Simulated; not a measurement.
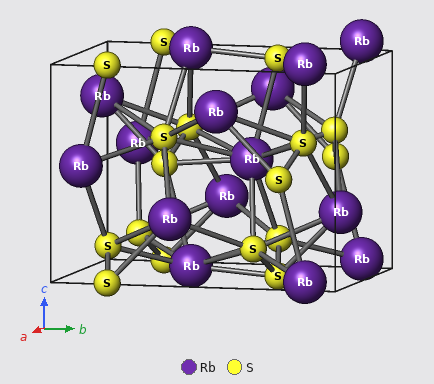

Ball-and-stick drawing of the structure, looking slightly off an axis. The lines enclose the conventional unit cell; boundary atoms appear with their images.

Edges and angles: a = 7.568 Å, b = 10.706 Å, c = 7.939 Å, α = 90.00°, β = 90.00°, γ = 90.00°.

Bonds are drawn for Rb–S up to 4.23 Å, S–S up to 2.44 Å (cut-off distances).

The composition is Rb2S3.

To which lattice type does it belong?

Answer. Base-centred orthorhombic.

Determine the space group.

Answer. Cmc2_1 (No. 36), with Rb on 4a, Rb on 4a, S on 8b and S on 4a.

How do the bonded atoms link up through the crystal?

Answer. With all bonds counted the structure is a three-dimensional framework. Leaving out the bonds to Rb, what remains is separate S3 groups.

The initial geometry was a structure as deposited in the Crystallography Open Database. Relaxation method: DFT PBE, scalar-relativistic, plane waves, PAW.

The PBE cell relaxation behind this (10 atoms in its input) took 8.1 min on one thread of Arm Neoverse V2, with a peak memory of 0.71 GiB. The host was shared, so the time is rough. The program was a development build.
